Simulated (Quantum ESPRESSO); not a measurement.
# HoAu (Pm-3m) in Quantum ESPRESSO: tuning diagonalization

Aim: find the choice of diagonalization that runs HoAu fastest, at PBE. This setting moves, with any that are tied to it; all else stays.

Program: Quantum ESPRESSO 7.5. These are calculated values, not measurements. Logs are shortened: lines on timing, memory, paths and dates and some standing lists are left out, and cuts for length are marked.

### Step 1. Starting point

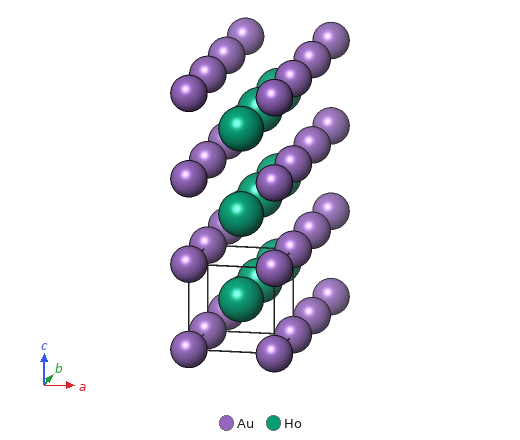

The structure, seen slightly off an axis (gold purple, holmium teal).

### Step 2. With diagonalization david

pw.in reads:

```
&CONTROL
  calculation = 'scf'
  prefix = 'pwscf'
  outdir = './tmp'
  pseudo_dir = './pseudo'
  tprnfor = .true.
  tstress = .true.
  disk_io = 'nowf'
/
&SYSTEM
  ibrav = 0
  nat = 2
  ntyp = 2
  ecutwfc = 60
  ecutrho = 440
  nbnd = 31
  occupations = 'smearing'
  smearing = 'fd'
  degauss = 0.00999582
  nspin = 2
  starting_magnetization(1) = 0
  starting_magnetization(2) = 0.1905
/
&ELECTRONS
  conv_thr = 4d-10
  electron_maxstep = 80
  mixing_beta = 0.3
  diagonalization = 'david'
/
ATOMIC_SPECIES
Au   196.9666 Au_ONCV_PBE-1.0.oncvpsp.upf
Ho   164.9303 Ho.paw.z_21.atompaw.wentzcovitch.v1.2.upf
CELL_PARAMETERS angstrom
   3.5410000000    0.0000000000    0.0000000000
   0.0000000000    3.5410000000    0.0000000000
   0.0000000000    0.0000000000    3.5410000000
ATOMIC_POSITIONS crystal
Au     0.0000000000    0.0000000000    0.0000000000
Ho     0.5000000000    0.5000000000    0.5000000000
K_POINTS automatic
8 8 8 0 0 0
```

Potentials or basis: SSSP 1.3 efficiency PBE.

Started as:

```console
> OMP_NUM_THREADS=1 mpirun -n 8 pw.x -nk 8 -in pw.in > pw.out
```

Wall time 58 s (8 MPI ranks of Arm Neoverse N1, host not shared); peak memory 1.2 GiB.

The run converged. Its results:

- Free energy: -15025.9661 eV
- Pressure: 5.1 GPa
- Band gap on the k mesh: none (metal or under the smearing width)
- Net moment: 3.62 μB per cell
- Absolute moment: 3.62 μB per cell
- Site moments: Au +0.00; Ho +3.58 μB
- Valence electrons inside the program's atomic spheres: Au 17.89; Ho 18.93

### Step 3. With diagonalization cg

Edit pw.in of step 2 so:

```diff
@@ -27,3 +27,3 @@
   mixing_beta = 0.3
-  diagonalization = 'david'
+  diagonalization = 'cg'
 /
```

Potentials or basis: SSSP 1.3 efficiency PBE.

Started as:

```console
> OMP_NUM_THREADS=1 mpirun -n 8 pw.x -nk 8 -in pw.in > pw.out
```

Run time: 2.3 min. Hardware: 8 MPI ranks of Arm Neoverse N1, host not shared; peak memory 1.2 GiB.

It converged, with:

```yaml
Free_energy: -15025.9661 eV
Pressure: 5.2 GPa
Band_gap_on_the_k_mesh: none (metal or under the smearing width)
Net_moment: 3.62 μB per cell
Absolute_moment: 3.62 μB per cell
Site_moments: Au +0.00; Ho +3.58 μB
Valence_electrons_inside_the_program's_atomic_spheres: Au 17.89; Ho 18.93
```

### Step 4. With diagonalization paro

Edit pw.in of step 3 so:

```diff
@@ -27,3 +27,3 @@
   mixing_beta = 0.3
-  diagonalization = 'cg'
+  diagonalization = 'paro'
 /
```

Started as:

```console
> OMP_NUM_THREADS=1 mpirun -n 8 pw.x -nk 8 -in pw.in > pw.out
```

Run time: 82 s. Hardware: 8 MPI ranks of Arm Neoverse N1, host not shared; peak memory 1.2 GiB.

Results (log left out):

```yaml
Free_energy: -15025.9661 eV
Pressure: 5.2 GPa
Band_gap_on_the_k_mesh: none (metal or under the smearing width)
Net_moment: 3.62 μB per cell
Absolute_moment: 3.62 μB per cell
Site_moments: Au +0.00; Ho +3.58 μB
Valence_electrons_inside_the_program's_atomic_spheres: Au 17.89; Ho 18.93
```

### Step 5. With diagonalization rmm-davidson

Edit pw.in of step 4 so:

```diff
@@ -27,3 +27,3 @@
   mixing_beta = 0.3
-  diagonalization = 'paro'
+  diagonalization = 'rmm-davidson'
 /
```

Started as:

```console
> OMP_NUM_THREADS=1 mpirun -n 8 pw.x -nk 8 -in pw.in > pw.out
```

It took 1.7 min on 8 MPI ranks of Arm Neoverse N1, host not shared; peak memory 1.2 GiB.

It converged, with:

```
Free energy                                           : -15025.9661 eV
Pressure                                              : 5.1 GPa
Band gap on the k mesh                                : none (metal or under the smearing width)
Net moment                                            : 3.62 μB per cell
Absolute moment                                       : 3.62 μB per cell
Site moments                                          : Au +0.00; Ho +3.58 μB
Valence electrons inside the program's atomic spheres : Au 17.89; Ho 18.93
```

### Step 6. With diagonalization rmm-paro

Edit pw.in of step 5 so:

```diff
@@ -27,3 +27,3 @@
   mixing_beta = 0.3
-  diagonalization = 'rmm-davidson'
+  diagonalization = 'rmm-paro'
 /
```

Potentials or basis: SSSP 1.3 efficiency PBE.

Started as:

```console
> OMP_NUM_THREADS=1 mpirun -n 8 pw.x -nk 8 -in pw.in > pw.out
```

pw.out:

```text
This program is part of the open-source Quantum ESPRESSO suite
     for quantum simulation of materials; please cite
         "P. Giannozzi et al., J. Phys.:Condens. Matter 21 395502 (2009);
         "P. Giannozzi et al., J. Phys.:Condens. Matter 29 465901 (2017);
         "P. Giannozzi et al., J. Chem. Phys. 152 154105 (2020);
     in publications or presentations arising from this work. More details at

     file Ho.paw.z_21.atompaw.wentzcovitch.v1.2.upf: wavefunction(s)  6S 0P 5D 0D 4F 0F renormalized
     Message from routine setup:
     using ibrav=0 with symmetry is DISCOURAGED, use correct ibrav instead

     K-points division:     npool     =       8
     Subspace diagonalization in iterative solution of the eigenvalue problem:
     a serial algorithm will be used

     G-vector sticks info
     --------------------
     sticks:   dense  smooth     PW     G-vecs:    dense   smooth      PW
     Sum        1565     861    261                46753    18853    3191

     Using Slab Decomposition

     bravais-lattice index     =            0
     lattice parameter (alat)  =       6.6915  a.u.
     unit-cell volume          =     299.6225 (a.u.)^3
     number of atoms/cell      =            2
     number of atomic types    =            2
     number of electrons       =        40.00
     number of Kohn-Sham states=           31
     kinetic-energy cutoff     =      60.0000  Ry
     charge density cutoff     =     440.0000  Ry
     scf convergence threshold =      4.0E-10
     mixing beta               =       0.3000
     number of iterations used =            8  plain     mixing
     Exchange-correlation= SLA PW PBX PBC
                           (   1   4   3   4   0   0   0)

     celldm(1)=   6.691520  celldm(2)=   0.000000  celldm(3)=   0.000000
     celldm(4)=   0.000000  celldm(5)=   0.000000  celldm(6)=   0.000000

     crystal axes: (cart. coord. in units of alat)
               a(1) = (   1.000000   0.000000   0.000000 )
               a(2) = (   0.000000   1.000000   0.000000 )
               a(3) = (   0.000000   0.000000   1.000000 )

     reciprocal axes: (cart. coord. in units 2 pi/alat)
               b(1) = (  1.000000  0.000000  0.000000 )
               b(2) = (  0.000000  1.000000  0.000000 )
               b(3) = (  0.000000  0.000000  1.000000 )

     PseudoPot. # 1 for Au read from file:
     Au_ONCV_PBE-1.0.oncvpsp.upf
     Pseudo is Norm-conserving, Zval = 19.0
     Generated using ONCVPSP code by D. R. Hamann
     Using radial grid of 1278 points,  8 beta functions with:
                l(1) =   0
                l(2) =   0
                l(3) =   1
                l(4) =   1
                l(5) =   2
                l(6) =   2
                l(7) =   3
                l(8) =   3

     PseudoPot. # 2 for Ho read from file:
     Ho.paw.z_21.atompaw.wentzcovitch.v1.2.upf
     Pseudo is Projector augmented-wave + core cor, Zval = 21.0
     Generated using ATOMPAW code
     Shape of augmentation charge: BESSEL
     Using radial grid of 1114 points,  8 beta functions with:
                l(1) =   0
                l(2) =   0
                l(3) =   1
                l(4) =   1
                l(5) =   2
                l(6) =   2
                l(7) =   3
                l(8) =   3
     Q(r) pseudized with 0 coefficients

     atomic species   valence    mass     pseudopotential
     Au               19.00   196.96660     Au( 1.00)
     Ho               21.00   164.93030     Ho( 1.00)

     Starting magnetic structure
     atomic species   magnetization
     Au              0.000
     Ho              0.191

     48 Sym. Ops., with inversion, found

   Cartesian axes

     site n.     atom                  positions (alat units)
         1        Au     tau(   1) = (   0.0000000   0.0000000   0.0000000  )
         2        Ho     tau(   2) = (   0.5000000   0.5000000   0.5000000  )

     number of k points=    35  Fermi-Dirac smearing, width (Ry)=  0.0100
                       cart. coord. in units 2pi/alat
        k(    1) = (   0.0000000   0.0000000   0.0000000), wk =   0.0019531
        k(    2) = (   0.0000000   0.0000000   0.1250000), wk =   0.0117188
        k(    3) = (   0.0000000   0.0000000   0.2500000), wk =   0.0117188
        k(    4) = (   0.0000000   0.0000000   0.3750000), wk =   0.0117188
        k(    5) = (   0.0000000   0.0000000  -0.5000000), wk =   0.0058594
        k(    6) = (   0.0000000   0.1250000   0.1250000), wk =   0.0234375
[... 27 lines left out ...]
        k(   34) = (   0.3750000  -0.5000000  -0.5000000), wk =   0.0117188
        k(   35) = (  -0.5000000  -0.5000000  -0.5000000), wk =   0.0019531

     Dense  grid:    46753 G-vectors     FFT dimensions: (  45,  45,  45)

     Smooth grid:    18853 G-vectors     FFT dimensions: (  36,  36,  36)

     Generating pointlists ...
     new r_m :   0.3572 (alat units)  2.3904 (a.u.) for type    1
     new r_m :   0.3572 (alat units)  2.3904 (a.u.) for type    2

     Initial potential from superposition of free atoms

     starting charge      39.9956, renormalised to      40.0000
     Starting wfcs are   42 randomized atomic wfcs
     Checking if some PAW data can be deallocated...

     Self-consistent Calculation

     iteration #  1     ecut=    60.00 Ry     beta= 0.30
     ParO style diagonalization
     ethr =  1.00E-02,  avg # of iterations =  7.0

     total energy              =   -1103.30125508 Ry
     estimated scf accuracy    <       1.65091299 Ry
[... 234 lines left out ...]
     iteration # 25     ecut=    60.00 Ry     beta= 0.30
     RMM-DIIS diagonalization
     ethr =  4.11E-12,  avg # of iterations =  2.7

     Magnetic moment per site  (integrated on atomic sphere of radius R)
     atom   1 (R=0.357)  charge= 17.8913  magn=  0.0031
     atom   2 (R=0.357)  charge= 18.9299  magn=  3.5815

     End of self-consistent calculation

 ------ SPIN UP ------------

          k = 0.0000 0.0000 0.0000 (  2373 PWs)   bands (ev):

   -88.9027 -40.1977 -40.1977 -40.1977 -31.0491  -5.8482  -5.8482  -5.8482
     9.6510  11.6991  11.6991  12.9738  12.9738  12.9738  14.5757  14.6105
    14.6105  14.6105  14.6327  14.6327  14.6327  18.8812  18.8812  23.0871
    23.0871  23.0871  23.6715  23.6715  23.6715  27.8260  31.2907
[... 227 lines left out ...]
   -88.9024 -40.2047 -40.2047 -40.2034 -31.0017  -6.1412  -6.1412  -6.0869
    12.3168  12.4157  12.4157  13.2854  13.6944  14.3083  14.6138  14.6138
    14.6278  14.6570  14.6570  14.6767  15.4447  16.1304  16.1304  19.1309
    22.5111  24.3188  24.6508  24.6508  25.6105  28.1697  29.3014

          k =-0.5000-0.5000-0.5000 (  2320 PWs)   bands (ev):

   -88.9024 -40.2046 -40.2046 -40.2046 -30.9993  -6.1371  -6.1371  -6.1371
    12.4225  12.4225  12.4225  13.6989  13.6989  14.3298  14.6198  14.6198
    14.6198  14.6750  14.6750  14.6750  15.8757  15.8757  15.8757  17.8919
    24.3488  24.3488  25.1246  25.1246  25.1246  26.3154  29.2440

 ------ SPIN DOWN ----------

          k = 0.0000 0.0000 0.0000 (  2373 PWs)   bands (ev):

   -88.9020 -40.1956 -40.1956 -40.1956 -29.5205  -4.7532  -4.7532  -4.7532
     9.7520  11.7220  11.7220  12.9835  12.9835  12.9835  17.2913  17.2913
    17.2913  17.3297  17.3297  17.3297  17.4401  19.1554  19.1554  23.5761
    23.5761  23.5761  23.8880  23.8880  23.8880  28.0443  31.4754
[... 227 lines left out ...]
   -88.9017 -40.2025 -40.2025 -40.2012 -29.4667  -5.0808  -5.0808  -5.0202
    12.3616  12.4558  12.4558  13.3056  13.6953  15.2840  16.2454  16.2454
    17.1241  17.3332  17.3332  17.3431  17.3967  17.4150  17.4150  19.5275
    22.9008  24.8680  24.9621  24.9621  26.0364  28.5460  29.7489

          k =-0.5000-0.5000-0.5000 (  2320 PWs)   bands (ev):

   -88.9017 -40.2024 -40.2024 -40.2024 -29.4640  -5.0762  -5.0762  -5.0762
    12.4664  12.4664  12.4664  13.6997  13.6997  16.0322  16.0322  16.0322
    16.4574  17.3358  17.3358  17.3358  17.3941  17.3941  17.3941  18.6719
    24.9005  24.9005  25.4121  25.4121  25.4121  26.6782  29.6952

     the Fermi energy is    17.3631 ev

!    total energy              =   -1104.38813732 Ry
     estimated scf accuracy    <          2.3E-11 Ry
     smearing contrib. (-TS)   =      -0.04842536 Ry
     internal energy E=F+TS    =   -1104.33971196 Ry

     The total energy is F=E-TS. E is the sum of the following terms:
     one-electron contribution =    -284.92568289 Ry
     hartree contribution      =     157.09038268 Ry
     xc contribution           =     -55.95004792 Ry
     ewald contribution        =    -435.69434035 Ry
     one-center paw contrib.   =    -484.86002348 Ry

     total magnetization       =     3.62 Bohr mag/cell
     absolute magnetization    =     3.62 Bohr mag/cell

     convergence has been achieved in  25 iterations

     Forces acting on atoms (cartesian axes, Ry/au):

     atom    1 type  1   force =     0.00000000    0.00000000    0.00000000
     atom    2 type  2   force =     0.00000000    0.00000000    0.00000000

     Total force =     0.000000     Total SCF correction =     0.000000

     Computing stress (Cartesian axis) and pressure

          total   stress  (Ry/bohr**3)                   (kbar)     P=       51.53
   0.00035033   0.00000000   0.00000000           51.53        0.00        0.00
   0.00000000   0.00035033   0.00000000            0.00       51.53        0.00
   0.00000000   0.00000000   0.00035033            0.00        0.00       51.53

=------------------------------------------------------------------------------=
   JOB DONE.
=------------------------------------------------------------------------------=
```

It took 91 s on 8 MPI ranks of Arm Neoverse N1, host not shared; peak memory 1.2 GiB.

What came out:

```
Free energy                                           : -15025.9661 eV
Pressure                                              : 5.2 GPa
Band gap on the k mesh                                : none (metal or under the smearing width)
Net moment                                            : 3.62 μB per cell
Absolute moment                                       : 3.62 μB per cell
Site moments                                          : Au +0.00; Ho +3.58 μB
Valence electrons inside the program's atomic spheres : Au 17.89; Ho 18.93
```

### Step 7. Result

```
diagonalization  energy less the last converged row (meV/atom)  SCF cycles  wall time (s)
          david                                           0.00          19             58
             cg                                           0.00          34            140
           paro                                           0.00          18             82
   rmm-davidson                                           0.00          35            100
       rmm-paro                                           0.00          25             91
```

Fastest here: david (58 s); slowest of those that converged: cg (140 s). These are single runs, one after another on one machine, so differences under about a fifth mean little.

Caveats: the magnetic or orbital state may not be the lowest; without U or exact exchange the open f shell lies at the Fermi level, which spoils levels, moments and volumes.
